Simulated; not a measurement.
# Geometry relaxation of NaB$_{16}$N$_{16}$ (charge +1) (part 1 of 3)

NaB$_{16}$N$_{16}$ (defect cell, 33 atoms in the cell, total charge +1), computed with DFT PBE+D3(BJ), scalar-relativistic, plane waves, PAW, no spin polarisation.

The structure derives from a Materials Project entry. It belongs to a series of runs on one base structure; here: Na interstitial, charge +1, atoms relaxed.

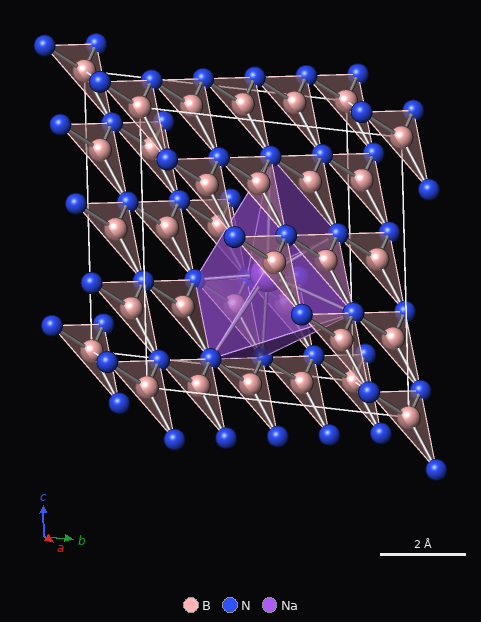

The starting structure (polyhedral view of the cell of the calculation, seen slightly off an axis; polyhedra are completed across the faces of the cell). An atom can appear more than once, as a periodic image.

Input file:
```yaml
crystal:
  lattice:
    - [-5.0122276282, 2.8938109704, 3.2948837601]
    - [0.0, -5.7876219408, 3.29488376]
    - [5.0122276282, 2.8938109704, 3.2948837601]
  atoms:
    - { symbol: B, position: [0.2496975441, 0.7496975441, 0.9996975441] }
    - { symbol: B, position: [0.4996975441, 0.4996975441, 0.9996975441] }
    - { symbol: B, position: [0.7496975441, 0.2496975441, 0.9996975441] }
    - { symbol: B, position: [0.9996975441, 0.7496975441, 0.2496975441] }
    - { symbol: B, position: [0.9996975441, 0.9996975441, 0.9996975441] }
    - { symbol: B, position: [0.2496975441, 0.4996975441, 0.2496975441] }
    - { symbol: B, position: [0.4996975441, 0.2496975441, 0.2496975441] }
    - { symbol: B, position: [0.7496975441, 0.7496975441, 0.4996975441] }
    - { symbol: B, position: [0.7496975441, 0.9996975441, 0.2496975441] }
    - { symbol: B, position: [0.9996975441, 0.4996975441, 0.4996975441] }
    - { symbol: B, position: [0.2496975441, 0.2496975441, 0.4996975441] }
    - { symbol: B, position: [0.4996975441, 0.7496975441, 0.7496975441] }
    - { symbol: B, position: [0.4996975441, 0.9996975441, 0.4996975441] }
    - { symbol: B, position: [0.7496975441, 0.4996975441, 0.7496975441] }
    - { symbol: B, position: [0.9996975441, 0.2496975441, 0.7496975441] }
    - { symbol: B, position: [0.2496975441, 0.9996975441, 0.7496975441] }
    - { symbol: "N", position: [0.5827354559, 0.0827354559, 0.3327354559] }
    - { symbol: "N", position: [0.8327354559, 0.8327354559, 0.3327354559] }
    - { symbol: "N", position: [0.0827354559, 0.5827354559, 0.3327354559] }
    - { symbol: "N", position: [0.3327354559, 0.0827354559, 0.5827354559] }
    - { symbol: "N", position: [0.3327354559, 0.3327354559, 0.3327354559] }
    - { symbol: "N", position: [0.5827354559, 0.8327354559, 0.5827354559] }
    - { symbol: "N", position: [0.8327354559, 0.5827354559, 0.5827354559] }
    - { symbol: "N", position: [0.0827354559, 0.0827354559, 0.8327354559] }
    - { symbol: "N", position: [0.0827354559, 0.3327354559, 0.5827354559] }
    - { symbol: "N", position: [0.3327354559, 0.8327354559, 0.8327354559] }
    - { symbol: "N", position: [0.5827354559, 0.5827354559, 0.8327354559] }
    - { symbol: "N", position: [0.8327354559, 0.0827354559, 0.0827354559] }
    - { symbol: "N", position: [0.8327354559, 0.3327354559, 0.8327354559] }
    - { symbol: "N", position: [0.0827354559, 0.8327354559, 0.0827354559] }
    - { symbol: "N", position: [0.3327354559, 0.5827354559, 0.0827354559] }
    - { symbol: "N", position: [0.5827354559, 0.3327354559, 0.0827354559] }
    - { symbol: Na, position: [0.4939866054, 0.5779381737, 0.4006291804] }
total_charge: 1
basis:
  ecutwfc: 420
  xc_grid: 2
kpoints:
  mp_grid: { grid: [2, 2, 2], shift: [0.5, 0.5, 0.5] }
hamiltonian:
  xc: pbe
  dispersion: d3bj
scf:
  occupations: { method: gaussian, width: 0.02 }
output:
  forces: true
  stress: false
  eigenvalues: true
  write_density: true
  write_potential: true
  elf: true
  volumetric_format: npy
relax:
  adjacent_minimum: "off"
  f_tol: 0.02
  max_steps: 60
```

Run as:
```bash
dft run input.yaml --threads 4 --pin off --max-ram 10240MiB --backend cpu --events-out ev --progress --plain --runs-dir out
```

Log:
```
Engine: dft, x86_64-unknown-linux-gnu
Pseudopotentials: kind: paw
Pseudopotential: B, paw, valence charge 3, recommended cutoff 420 eV (normal), B.paw
Pseudopotential: N, paw, valence charge 5, recommended cutoff 420 eV (normal), N.paw
Pseudopotential: Na, paw, valence charge 9, recommended cutoff 420 eV (normal), Na.paw
Functional definition: PBE
  parameter kappa = 0.804
  parameter beta = 0.06672455060314922
  exchange = pbe_x(kappa = kappa, mu = beta*pi^2/3)
  correlation = pbe_c(beta = beta)
Crystal: 33 atoms, lattice volume = 286.743 Å³
Basis set: ecut = 420 eV, 5603 PW (Γ), exchange–correlation on 90×90×90 points (8 copies of the dense FFT grid, shifted against one another)
Bands: 101, of which v1, the nominal top of the filled ones, is band 68 counted from 1 (67 counted from 0)
Symmetry: 1 space group operations
Space group: P1 (ITA 1), of the structure as read, at distance tolerance 6.6e-5 Å
k-points: 4 of 8 (time reversal used)
Non-local potential: B, projectors of the file, l = 0: 2, l = 1: 2, l = 2: 1
Non-local potential: N, projectors of the file, l = 0: 2, l = 1: 2, l = 2: 1
Non-local potential: Na, projectors of the file, l = 0: 3, l = 1: 2, l = 2: 1
PAW form: soft (Blöchl's): semilocal exchange-correlation on the pseudo side does not see the compensation charge
PAW one-centre angular grid: B, 110 points (default); XC on 64 Gauss nodes
PAW one-centre angular grid: N, 110 points (default); XC on 64 Gauss nodes
PAW one-centre angular grid: Na, 110 points (default); XC on 64 Gauss nodes
Initial density: superposition of atomic densities (neutral atoms scaled as one to the charged cell's electrons: chi_scale 0, normalization atom), corrected by the library's trained network
Initial wavefunctions: pseudopotential atomic-orbital guess
Functional: x = pbe(κ = 0.804, μ = 0.2195149727645171), c = pbe(β = 0.06672455060314922)
SCF iter   1: F=—  HF=-10172.668902 eV  |F-HF|=—  |Δ(HF+E_count)|=         —  Δρ=1.04e-2  dr2=3.15e-1  ethr=1.77e-3  ⟨swp⟩=6.2  Hψ=1858  notcnv=0  defer=61
preconditioner: auto → Resta (q_TF=auto, 2.409 Å⁻¹)  ε∞=3.3  [insulator: Δε(μ)=4.683 eV  Ē_g=16.678 eV  σ=0.020 eV  W_gap=1.00  n_scr=74 (ndim 8)  ℏωp=25.4 eV  f_vac=0.004  D(μ)=0.00/eV (n_scr^D=0)  ε∞_Penn≈3.3]
SCF iter   2: F=—  HF=-10172.576395 eV  |F-HF|=—  |Δ(HF+E_count)|=   9.25e-2  Δρ=3.28e-3  dr2=4.53e-2  ethr=2.32e-4  ⟨swp⟩=2.0  Hψ=776  notcnv=0  defer=96
SCF iter   3: F=—  HF=-10172.564621 eV  |F-HF|=—  |Δ(HF+E_count)|=   1.18e-2  Δρ=1.23e-3  dr2=6.76e-3  ethr=3.33e-5  ⟨swp⟩=2.0  Hψ=612  notcnv=0  defer=96
SCF iter   4: F=—  HF=-10172.562573 eV  |F-HF|=—  |Δ(HF+E_count)|=   2.05e-3  Δρ=3.06e-4  dr2=2.94e-4  ethr=4.97e-6  ⟨swp⟩=2.0  Hψ=613  notcnv=0  defer=96
SCF iter   5: F=—  HF=-10172.562562 eV  |F-HF|=—  |Δ(HF+E_count)|=   1.08e-5  Δρ=1.19e-4  dr2=2.82e-5  ethr=2.16e-7  ⟨swp⟩=2.0  Hψ=572  notcnv=0  defer=96
SCF iter   6: F=-10172.562575 eV  HF=-10172.562575 eV  |F-HF|=3.89e-8  |Δ(HF+E_count)|=   1.36e-5  Δρ=3.30e-5  dr2=2.98e-6  ethr=7.35e-9  ⟨swp⟩=23.8  Hψ=4213  notcnv=0
SCF 1 converged in 6 iterations: F = -10172.562575 eV  dr2 = 2.98e-6
  Residual-converged pass: ⟨swp⟩=1.0  Hψ=420  notcnv=0  max |occ|·‖R‖ = 7.0e-9 eV (tolerance 1.0e-8 eV)  dr2=2.98e-6  dr2_onsite=1.58e-7  max |Δocc| = 0.0e0
  greatest PAW one-centre occupation: 1.008 electrons in one spin orbital (limit 2), on the Na atom at site 32 (counted from 0), in its partial waves of l = 1
relax step   1: F+E_penalty+E_count = -10172.56257528 eV  Δ(F+E_penalty+E_count) = +0.000e0 eV  max|allowed force component| = 6.152e0 eV/Å  Δτ_max = 0.0000 Å  (6 SCF iters, dr2 threshold 1.00e-5 eV, accepted)
Initial density: handed on by an earlier stage of this run
Initial wavefunctions: those handed on with the density
iter 1 solved again at ethr=5.27e-4 eV; its pass at ethr=3.10e-3 eV (dr2=7.17e-1 eV) is discarded
SCF iter   1: F=—  HF=-10174.699174 eV  |F-HF|=—  |Δ(HF+E_count)|=         —  Δρ=1.76e-2  dr2=7.13e-1  ethr=5.27e-4  ⟨swp⟩=1.0  Hψ=1466  notcnv=0  defer=98
preconditioner: auto → Resta (q_TF=auto, 2.409 Å⁻¹)  ε∞=3.4  [insulator: Δε(μ)=4.738 eV  Ē_g=16.531 eV  σ=0.020 eV  W_gap=1.00  n_scr=74 (ndim 8)  ℏωp=25.4 eV  f_vac=0.007  D(μ)=0.00/eV (n_scr^D=0)  ε∞_Penn≈3.4]
SCF iter   2: F=—  HF=-10174.529016 eV  |F-HF|=—  |Δ(HF+E_count)|=   1.70e-1  Δρ=8.66e-3  dr2=1.46e-1  ethr=5.24e-4  ⟨swp⟩=3.0  Hψ=521  notcnv=0  defer=98
SCF iter   3: F=—  HF=-10174.500135 eV  |F-HF|=—  |Δ(HF+E_count)|=   2.89e-2  Δρ=1.20e-3  dr2=2.92e-3  ethr=1.07e-4  ⟨swp⟩=3.0  Hψ=564  notcnv=0  defer=98
SCF iter   4: F=—  HF=-10174.500493 eV  |F-HF|=—  |Δ(HF+E_count)|=   3.58e-4  Δρ=5.16e-4  dr2=7.69e-4  ethr=2.14e-6  ⟨swp⟩=2.0  Hψ=653  notcnv=0  defer=98
SCF iter   5: F=-10174.500497 eV  HF=-10174.500480 eV  |F-HF|=1.77e-5  |Δ(HF+E_count)|=   1.29e-5  Δρ=9.33e-5  dr2=3.60e-5  ethr=7.35e-8  ⟨swp⟩=21.5  Hψ=3999  notcnv=0
SCF 2 converged in 5 iterations: F = -10174.500497 eV  dr2 = 3.60e-5
  greatest PAW one-centre occupation: 1.003 electrons in one spin orbital (limit 2), on the Na atom at site 32 (counted from 0), in its partial waves of l = 1
relax step   2: F+E_penalty+E_count = -10174.50049739 eV  Δ(F+E_penalty+E_count) = -1.938e0 eV  max|allowed force component| = 3.978e0 eV/Å  Δτ_max = 0.1489 Å  (5 SCF iters, dr2 threshold 1.00e-4 eV, accepted)
iter 1 solved again at ethr=7.20e-4 eV; its pass at ethr=3.10e-3 eV (dr2=9.79e-1 eV) is discarded
SCF iter   1: F=—  HF=-10176.193077 eV  |F-HF|=—  |Δ(HF+E_count)|=         —  Δρ=1.94e-2  dr2=9.79e-1  ethr=7.20e-4  ⟨swp⟩=1.0  Hψ=1465  notcnv=0  defer=101
preconditioner: auto → Resta (q_TF=auto, 2.409 Å⁻¹)  ε∞=3.4  [insulator: Δε(μ)=4.620 eV  Ē_g=16.452 eV  σ=0.020 eV  W_gap=1.00  n_scr=74 (ndim 8)  ℏωp=25.4 eV  f_vac=0.013  D(μ)=0.00/eV (n_scr^D=0)  ε∞_Penn≈3.4]
SCF iter   2: F=—  HF=-10175.928027 eV  |F-HF|=—  |Δ(HF+E_count)|=   2.65e-1  Δρ=9.34e-3  dr2=1.97e-1  ethr=7.20e-4  ⟨swp⟩=2.5  Hψ=484  notcnv=0  defer=101
SCF iter   3: F=—  HF=-10175.875186 eV  |F-HF|=—  |Δ(HF+E_count)|=   5.28e-2  Δρ=1.34e-3  dr2=3.53e-3  ethr=1.45e-4  ⟨swp⟩=3.0  Hψ=725  notcnv=0  defer=101
SCF iter   4: F=—  HF=-10175.875332 eV  |F-HF|=—  |Δ(HF+E_count)|=   1.46e-4  Δρ=5.60e-4  dr2=8.40e-4  ethr=2.60e-6  ⟨swp⟩=2.0  Hψ=638  notcnv=0  defer=101
SCF iter   5: F=—  HF=-10175.875315 eV  |F-HF|=—  |Δ(HF+E_count)|=   1.67e-5  Δρ=1.00e-4  dr2=4.08e-5  ethr=7.35e-8  ⟨swp⟩=21.0  Hψ=4231  notcnv=0
SCF iter   6: F=-10175.875340 eV  HF=-10175.875340 eV  |F-HF|=2.88e-8  |Δ(HF+E_count)|=   2.47e-5  Δρ=3.32e-5  dr2=2.93e-6  ethr=3.00e-8  ⟨swp⟩=13.0  Hψ=3497  notcnv=0
SCF 3 converged in 6 iterations: F = -10175.875340 eV  dr2 = 2.93e-6
  greatest PAW one-centre occupation: 1.000 electrons in one spin orbital (limit 2), on the Na atom at site 32 (counted from 0), in its partial waves of l = 1
relax step   3: F+E_penalty+E_count = -10175.87533991 eV  Δ(F+E_penalty+E_count) = -1.375e0 eV  max|allowed force component| = 1.150e0 eV/Å  Δτ_max = 0.1998 Å  (6 SCF iters, dr2 threshold 1.00e-4 eV, accepted)
iter 1 solved again at ethr=8.12e-4 eV; its pass at ethr=3.10e-3 eV (dr2=1.10e0 eV) is discarded
SCF iter   1: F=—  HF=-10176.647661 eV  |F-HF|=—  |Δ(HF+E_count)|=         —  Δρ=2.11e-2  dr2=1.10e0  ethr=8.12e-4  ⟨swp⟩=1.0  Hψ=1465  notcnv=0  defer=99
preconditioner: auto → Resta (q_TF=auto, 2.409 Å⁻¹)  ε∞=3.4  [insulator: Δε(μ)=4.620 eV  Ē_g=16.398 eV  σ=0.020 eV  W_gap=1.00  n_scr=74 (ndim 8)  ℏωp=25.4 eV  f_vac=0.024  D(μ)=0.00/eV (n_scr^D=0)  ε∞_Penn≈3.4]
SCF iter   2: F=—  HF=-10176.338073 eV  |F-HF|=—  |Δ(HF+E_count)|=   3.10e-1  Δρ=1.04e-2  dr2=2.41e-1  ethr=8.10e-4  ⟨swp⟩=2.0  Hψ=598  notcnv=0  defer=99
SCF iter   3: F=—  HF=-10176.262574 eV  |F-HF|=—  |Δ(HF+E_count)|=   7.55e-2  Δρ=1.42e-3  dr2=5.14e-3  ethr=1.77e-4  ⟨swp⟩=3.0  Hψ=636  notcnv=0  defer=99
SCF iter   4: F=—  HF=-10176.262214 eV  |F-HF|=—  |Δ(HF+E_count)|=   3.60e-4  Δρ=6.34e-4  dr2=1.10e-3  ethr=3.78e-6  ⟨swp⟩=2.0  Hψ=696  notcnv=0  defer=99
SCF iter   5: F=—  HF=-10176.262123 eV  |F-HF|=—  |Δ(HF+E_count)|=   9.07e-5  Δρ=1.40e-4  dr2=6.18e-5  ethr=7.35e-8  ⟨swp⟩=20.0  Hψ=4043  notcnv=0
SCF iter   6: F=-10176.262164 eV  HF=-10176.262161 eV  |F-HF|=2.97e-6  |Δ(HF+E_count)|=   3.82e-5  Δρ=3.86e-5  dr2=3.98e-6  ethr=4.54e-8  ⟨swp⟩=13.0  Hψ=3517  notcnv=0
SCF 4 converged in 6 iterations: F = -10176.262164 eV  dr2 = 3.98e-6
  greatest PAW one-centre occupation: 0.999 electrons in one spin orbital (limit 2), on the Na atom at site 32 (counted from 0), in its partial waves of l = 0
relax step   4: F+E_penalty+E_count = -10176.26216413 eV  Δ(F+E_penalty+E_count) = -3.868e-1 eV  max|allowed force component| = 3.286e-1 eV/Å  Δτ_max = 0.2000 Å  (6 SCF iters, dr2 threshold 1.00e-4 eV, accepted)
SCF iter   1: F=—  HF=-10176.460801 eV  |F-HF|=—  |Δ(HF+E_count)|=         —  Δρ=1.29e-2  dr2=3.20e-1  ethr=2.57e-3  ⟨swp⟩=4.0  Hψ=996  notcnv=0  defer=99
preconditioner: auto → Resta (q_TF=auto, 2.409 Å⁻¹)  ε∞=3.4  [insulator: Δε(μ)=4.672 eV  Ē_g=16.400 eV  σ=0.020 eV  W_gap=1.00  n_scr=74 (ndim 8)  ℏωp=25.4 eV  f_vac=0.022  D(μ)=0.00/eV (n_scr^D=0)  ε∞_Penn≈3.4]
SCF iter   2: F=—  HF=-10176.363199 eV  |F-HF|=—  |Δ(HF+E_count)|=   9.76e-2  Δρ=6.65e-3  dr2=8.98e-2  ethr=2.35e-4  ⟨swp⟩=2.0  Hψ=766  notcnv=0  defer=99
SCF iter   3: F=—  HF=-10176.326564 eV  |F-HF|=—  |Δ(HF+E_count)|=   3.66e-2  Δρ=9.57e-4  dr2=2.82e-3  ethr=6.60e-5  ⟨swp⟩=2.8  Hψ=613  notcnv=0  defer=99
SCF iter   4: F=—  HF=-10176.325812 eV  |F-HF|=—  |Δ(HF+E_count)|=   7.52e-4  Δρ=3.69e-4  dr2=3.41e-4  ethr=2.08e-6  ⟨swp⟩=2.0  Hψ=649  notcnv=0  defer=99
SCF iter   5: F=—  HF=-10176.325856 eV  |F-HF|=—  |Δ(HF+E_count)|=   4.39e-5  Δρ=1.19e-4  dr2=3.74e-5  ethr=2.50e-7  ⟨swp⟩=2.0  Hψ=567  notcnv=0  defer=99
SCF iter   6: F=-10176.325879 eV  HF=-10176.325876 eV  |F-HF|=3.31e-6  |Δ(HF+E_count)|=   1.93e-5  Δρ=2.70e-5  dr2=2.19e-6  ethr=6.49e-9  ⟨swp⟩=22.0  Hψ=3992  notcnv=0
SCF 5 converged in 6 iterations: F = -10176.325879 eV  dr2 = 2.19e-6
relax step   5: F+E_penalty+E_count = -10176.32587898 eV  Δ(F+E_penalty+E_count) = -6.371e-2 eV  max|allowed force component| = 2.394e-1 eV/Å  Δτ_max = 0.2000 Å  (6 SCF iters, dr2 threshold 8.82e-6 eV, accepted)
SCF iter   1: F=—  HF=-10176.500962 eV  |F-HF|=—  |Δ(HF+E_count)|=         —  Δρ=1.32e-2  dr2=3.28e-1  ethr=2.58e-3  ⟨swp⟩=4.0  Hψ=996  notcnv=0  defer=99
preconditioner: auto → Resta (q_TF=auto, 2.409 Å⁻¹)  ε∞=3.4  [insulator: Δε(μ)=4.695 eV  Ē_g=16.407 eV  σ=0.020 eV  W_gap=1.00  n_scr=74 (ndim 8)  ℏωp=25.4 eV  f_vac=0.022  D(μ)=0.00/eV (n_scr^D=0)  ε∞_Penn≈3.4]
SCF iter   2: F=—  HF=-10176.402499 eV  |F-HF|=—  |Δ(HF+E_count)|=   9.85e-2  Δρ=6.83e-3  dr2=9.17e-2  ethr=2.41e-4  ⟨swp⟩=2.0  Hψ=764  notcnv=0  defer=99
SCF iter   3: F=—  HF=-10176.366062 eV  |F-HF|=—  |Δ(HF+E_count)|=   3.64e-2  Δρ=9.14e-4  dr2=2.60e-3  ethr=6.74e-5  ⟨swp⟩=2.8  Hψ=613  notcnv=0  defer=99
SCF iter   4: F=—  HF=-10176.365422 eV  |F-HF|=—  |Δ(HF+E_count)|=   6.40e-4  Δρ=3.70e-4  dr2=3.45e-4  ethr=1.92e-6  ⟨swp⟩=2.0  Hψ=649  notcnv=0  defer=99
SCF iter   5: F=—  HF=-10176.365463 eV  |F-HF|=—  |Δ(HF+E_count)|=   4.04e-5  Δρ=1.19e-4  dr2=3.81e-5  ethr=2.53e-7  ⟨swp⟩=2.0  Hψ=568  notcnv=0  defer=99
SCF iter   6: F=-10176.365485 eV  HF=-10176.365481 eV  |F-HF|=3.44e-6  |Δ(HF+E_count)|=   1.87e-5  Δρ=2.78e-5  dr2=2.30e-6  ethr=3.44e-9  ⟨swp⟩=21.5  Hψ=4066  notcnv=0
SCF 6 converged in 6 iterations: F = -10176.365485 eV  dr2 = 2.30e-6
relax step   6: F+E_penalty+E_count = -10176.36548473 eV  Δ(F+E_penalty+E_count) = -3.961e-2 eV  max|allowed force component| = 9.492e-2 eV/Å  Δτ_max = 0.2000 Å  (6 SCF iters, dr2 threshold 4.68e-6 eV, accepted)
SCF iter   1: F=—  HF=-10176.407716 eV  |F-HF|=—  |Δ(HF+E_count)|=         —  Δρ=6.95e-3  dr2=8.89e-2  ethr=7.07e-4  ⟨swp⟩=4.0  Hψ=996  notcnv=0  defer=99
preconditioner: auto → Resta (q_TF=auto, 2.409 Å⁻¹)  ε∞=3.4  [insulator: Δε(μ)=4.702 eV  Ē_g=16.393 eV  σ=0.020 eV  W_gap=1.00  n_scr=74 (ndim 8)  ℏωp=25.4 eV  f_vac=0.022  D(μ)=0.00/eV (n_scr^D=0)  ε∞_Penn≈3.4]
SCF iter   2: F=—  HF=-10176.382408 eV  |F-HF|=—  |Δ(HF+E_count)|=   2.53e-2  Δρ=3.60e-3  dr2=2.40e-2  ethr=6.54e-5  ⟨swp⟩=2.0  Hψ=769  notcnv=0  defer=99
SCF iter   3: F=—  HF=-10176.373474 eV  |F-HF|=—  |Δ(HF+E_count)|=   8.93e-3  Δρ=3.98e-4  dr2=5.33e-4  ethr=1.77e-5  ⟨swp⟩=2.0  Hψ=610  notcnv=0  defer=99
SCF iter   4: F=—  HF=-10176.373341 eV  |F-HF|=—  |Δ(HF+E_count)|=   1.33e-4  Δρ=2.00e-4  dr2=1.06e-4  ethr=3.92e-7  ⟨swp⟩=2.0  Hψ=573  notcnv=0  defer=99
SCF iter   5: F=—  HF=-10176.373337 eV  |F-HF|=—  |Δ(HF+E_count)|=   3.91e-6  Δρ=5.23e-5  dr2=7.74e-6  ethr=7.81e-8  ⟨swp⟩=2.0  Hψ=549  notcnv=0  defer=99
SCF iter   6: F=-10176.373343 eV  HF=-10176.373343 eV  |F-HF|=5.27e-7  |Δ(HF+E_count)|=   5.82e-6  Δρ=1.39e-5  dr2=4.71e-7  ethr=1.04e-9  ⟨swp⟩=19.0  Hψ=3358  notcnv=0
SCF 7 converged in 6 iterations: F = -10176.373343 eV  dr2 = 4.71e-7
relax step   7: F+E_penalty+E_count = -10176.37334334 eV  Δ(F+E_penalty+E_count) = -7.859e-3 eV  max|allowed force component| = 1.078e-2 eV/Å  Δτ_max = 0.0928 Å  (6 SCF iters, dr2 threshold 1.42e-6 eV, accepted)
iter 1 solved again at ethr=3.44e-10 eV; its pass at ethr=3.10e-3 eV (dr2=4.68e-7 eV) is discarded
SCF iter   1: F=—  HF=-10176.373301 eV  |F-HF|=—  |Δ(HF+E_count)|=         —  Δρ=1.38e-5  dr2=4.68e-7  ethr=3.44e-10  ⟨swp⟩=1.0  Hψ=968  notcnv=0
preconditioner: auto → Resta (q_TF=auto, 2.409 Å⁻¹)  ε∞=3.4  [insulator: Δε(μ)=4.711 eV  Ē_g=16.388 eV  σ=0.020 eV  W_gap=1.00  n_scr=74 (ndim 8)  ℏωp=25.4 eV  f_vac=0.022  D(μ)=0.00/eV (n_scr^D=0)  ε∞_Penn≈3.4]
SCF iter   2: F=—  HF=-10176.373343 eV  |F-HF|=—  |Δ(HF+E_count)|=   4.25e-5  Δρ=7.19e-6  dr2=1.75e-7  ethr=3.44e-10  ⟨swp⟩=2.0  Hψ=577  notcnv=0
SCF iter   3: F=-10176.373344 eV  HF=-10176.373343 eV  |F-HF|=4.37e-8  |Δ(HF+E_count)|=   3.20e-7  Δρ=3.01e-6  dr2=3.75e-8  ethr=7.35e-11  ⟨swp⟩=9.0  Hψ=2345  notcnv=0
SCF 8 converged in 3 iterations: F = -10176.373344 eV  dr2 = 3.75e-8
relax step   8: F+E_penalty+E_count = -10176.37334352 eV  Δ(F+E_penalty+E_count) = -1.793e-7 eV  max|allowed force component| = 1.079e-2 eV/Å  Δτ_max = 0.0000 Å  (3 SCF iters, accepted)
```

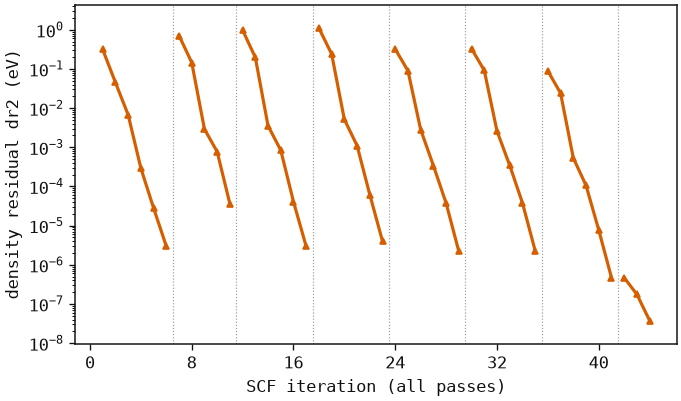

Convergence of the self-consistent field: density residual dr2 against the SCF iteration. The dotted lines part the SCF passes of the relaxation: geometry steps, rejected trials and re-solves on a re-selected basis. The 8 passes take 3 to 6 iterations each, 44 in all.

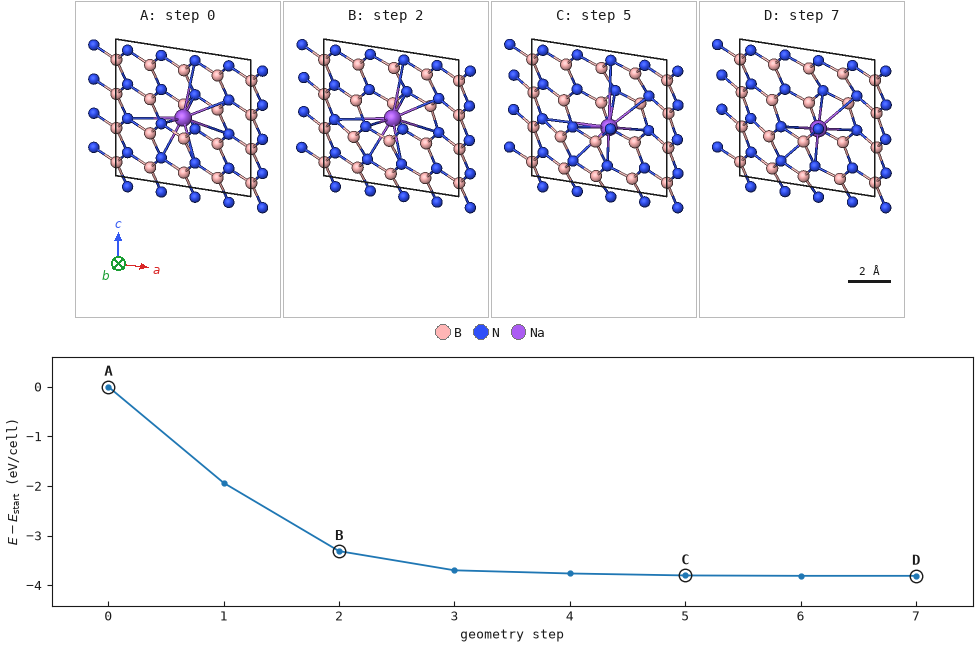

Frames of the relaxation (ball-and-stick view of the cell of the calculation (origin shifted), with bonded neighbours outside it, along the b axis) above the curves, on which the letters mark them (the first geometry is step 0 here and step 1 in the log).

Timing: a run of the PBE+D3(BJ) relaxation behind this (33 atoms in its input) needed 53 s (wall time) on 4 threads of Arm Neoverse V1, with a peak memory of 0.82 GiB. The host was shared, so the time is rough. The program was a development build.
